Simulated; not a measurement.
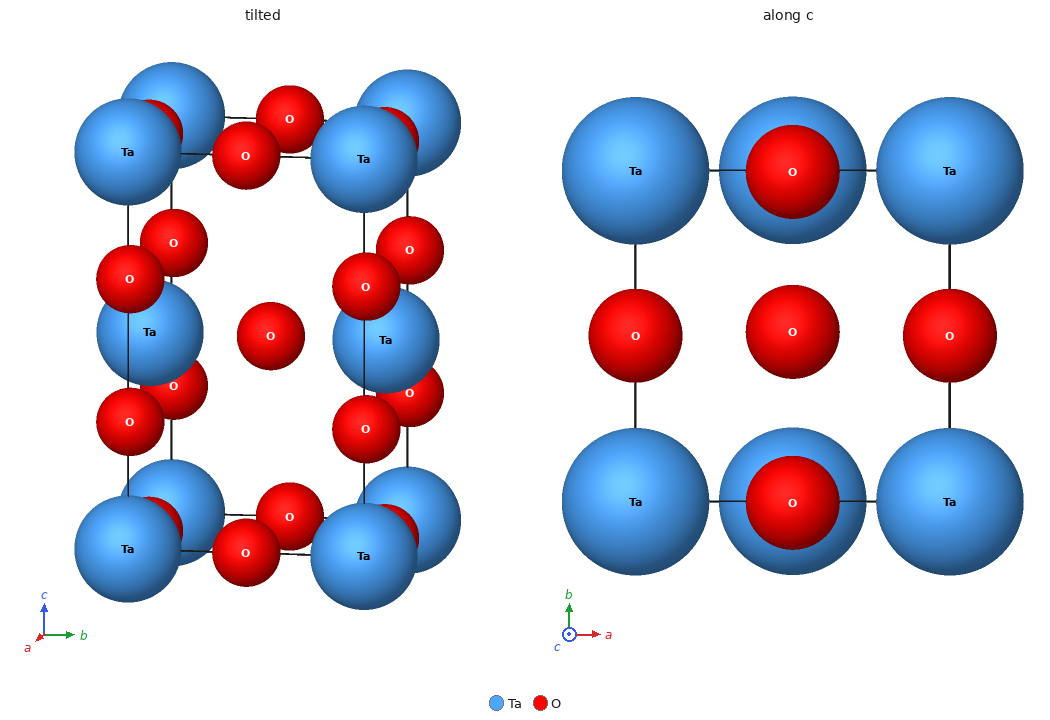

This spheres-only model is shown slightly off an axis and along the c axis. The simulation cell is drawn as a box.

Input deck:
```yaml
crystal:
  lattice:
    - [3.6656528721, 0.0, 0.0]
    - [0.0, 3.8573466781, 0.0]
    - [0.0, 0.0, 6.4561877307]
  atoms:
    - { symbol: Ta, position: [0.5, -0.000330506, 0.5] }
    - { symbol: Ta, position: [0.0, -0.0017391883, 0.0] }
    - { symbol: O, position: [0.5, 0.5116660502, 0.5] }
    - { symbol: O, position: [0.0, 0.0084114876, 0.6796671575] }
    - { symbol: O, position: [0.0, 0.4998574706, 0.0] }
    - { symbol: O, position: [0.5, -0.0049383575, 0.0] }
    - { symbol: O, position: [0.0, 0.0084114876, 0.3203328425] }
basis:
  ecutwfc: 500
kpoints:
  mp_grid: { grid: [8, 8, 4] }
hamiltonian:
  xc: r2scan
scf:
  occupations: { method: gaussian, width: 0.05 }
output:
  forces: true
  stress: true
  eigenvalues: true
```
Run as:
```sh
dft run input.yaml --threads 2 --pin off --max-ram 5120MiB --backend cpu --events-out ev --progress --plain --runs-dir out
```

Method used: unnamed code, DFT r2SCAN, scalar-relativistic, plane waves, PAW. It ran with an energy cutoff of 500 eV, k-points on an 8×8×4 grid, Gaussian smearing of 0.05 eV, no spin polarisation.

Question: Predict the gap.

Answer: A semiconductor at this level, with a gap of 0.69 eV on the k-mesh (the true edges may lie between mesh points, so the gap can be somewhat smaller).

Question: State the hydrostatic pressure.

Answer: The computed pressure is 0.2 GPa (compressed: it would expand).

It goes back to a structure listed in the Materials Project. The cell was then strained or its atoms displaced on purpose. It went into a calculation with the program.

Time and hardware: the r2SCAN single point behind this (7 atoms in its input) needed 16 s on 2 threads of virtual AMD Turin (Zen 5), with a peak memory of 0.65 GiB. The host was shared, so the time is rough. The program was a development build.
